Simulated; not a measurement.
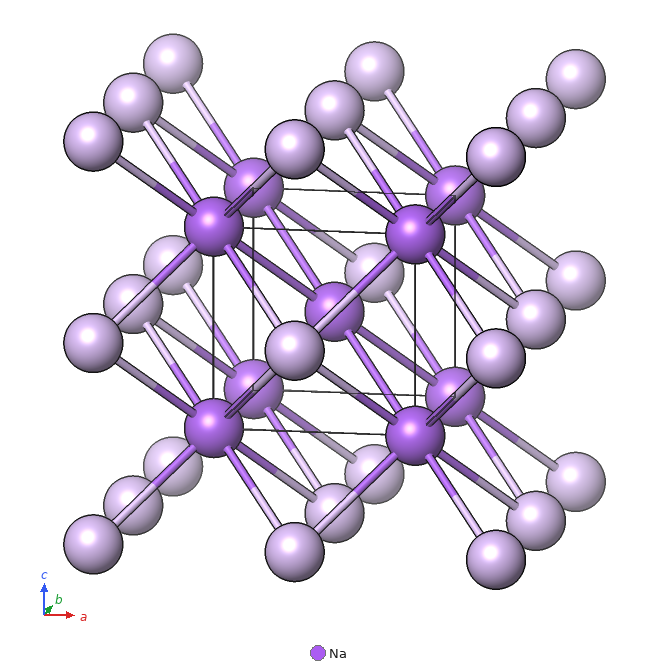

The figure gives a ball-and-stick picture of the atoms, viewed slightly off an axis. Atoms at the boundary of the conventional unit cell (the box) are drawn once for each face, edge or corner they touch. Outside the box, the atoms bonded to those within are drawn, in fainter colours.

Lattice: a = 4.43 Å, b = 4.43 Å, c = 4.43 Å, α = 90.00°, β = 90.00°, γ = 90.00°.

Q: How many atoms does the cell contain?

A: 2 (sodium), counting shared atoms by their share.

Q: Give the crystal system and centring.

A: Body-centred cubic.

Q: Give the space group.

A: Im-3m (No. 229), with Na on 2a.

Q: Which prototype does it follow?

A: Body-centred cubic (W type).

Q: What are the neighbours of Na?

A: Eight Na in a cubic arrangement at about 3.8 Å.

Q: Describe the bonded network.

A: The bonds build a three-dimensional framework.

Starting structure: a measured structure from the Crystallography Open Database. The cell was then strained or its atoms displaced on purpose. It was run through an electronic-structure code as a DFT input.

The PBEsol single point behind this took 3.8 s of wall time on one thread (processor not recorded). The command was `dft run input.yaml --threads 1 --pin off --max-ram 1331MiB --backend cpu --events-out ev --progress --plain --runs-dir out`. The program was a development build.
